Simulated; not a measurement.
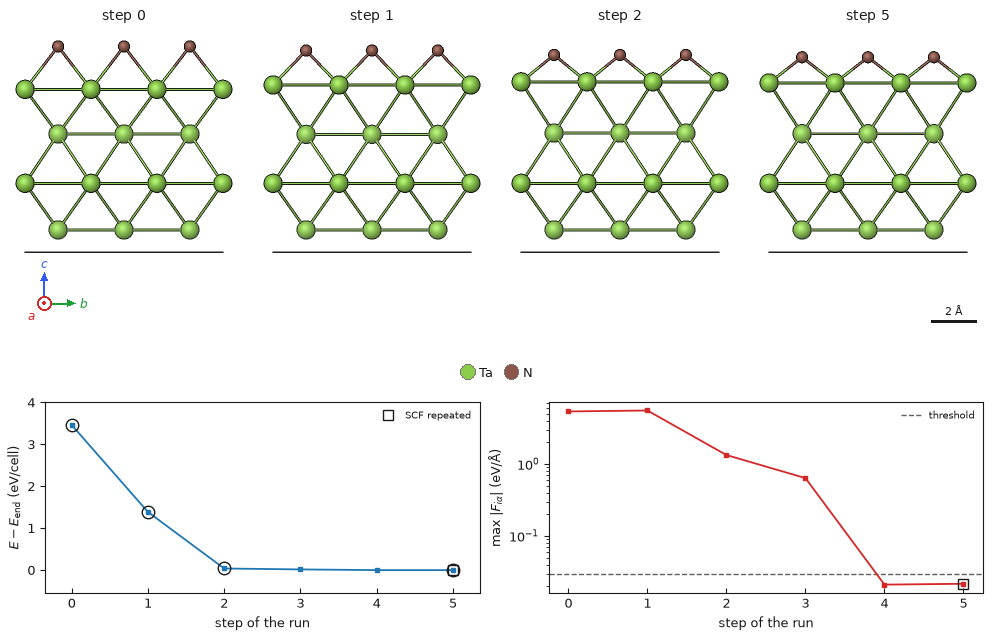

Frames of a constrained relaxation of a slab of composition Ta4N (cut from the Fm-3m phase), marked on the history of the run. A ball-and-stick model of the 2 × 3 repeat of the cell, outlined in the plane, without the vacuum, seen along the a axis.

Case: N put at a bridge Ta-Ta site. The slab is the (1 0 0) face of Ta with N on it. 2 atoms are held fixed.

Computed with DFT PBEsol, scalar-relativistic, plane waves, PAW. Settings: plane-wave cutoff 420 eV; k-point mesh 10 × 10 × 1; occupations gaussian; smearing width 0.1 eV; no spin polarisation; dipole correction; atoms relaxed in a fixed cell; force threshold 0.03 eV/Å; at most 70 steps.

### Describe the path.

The largest move is that of the N atom, 0.48 Å along the normal (−c). Largest moves by element: N 0.48 Å, Ta 0.29 Å. The cell doesn't change. Some distances before and after: N–Ta 2.422 → 1.872 Å, Ta–Ta 2.894 → 3.088 Å, Ta–Ta 3.040 → 3.050 Å. Bond angles that change, for instance: Ta–N–Ta 75.1° → 104.1°. After 4 accepted moves (5 points after the start) the energy has fallen by 3.463 eV per cell of the calculation. Largest force component left free by the constraints: 5.4 eV/Å at the start, 0.022 eV/Å at the end. 1 step only repeated the SCF at the same geometry. The run took 40 s on 2 threads of Intel(R) Xeon(R) 6975P-C (Granite Rapids), on a shared host, peak memory 0.62 GiB. From step 0 to 1: a Ta atom moves most (0.20 Å), energy −2.076 eV per cell of the calculation. From step 1 to 2: the N atom moves most (0.20 Å), energy −1.348 eV per cell of the calculation. From step 2 to 5: the N atom moves most (0.10 Å), energy −38.6 meV per cell of the calculation.

Limits of the set-up: the cell has an odd number of electrons but was run without spin polarisation; the periodic images lie only 3.0 Å apart, so the values are limited by the cell's size.
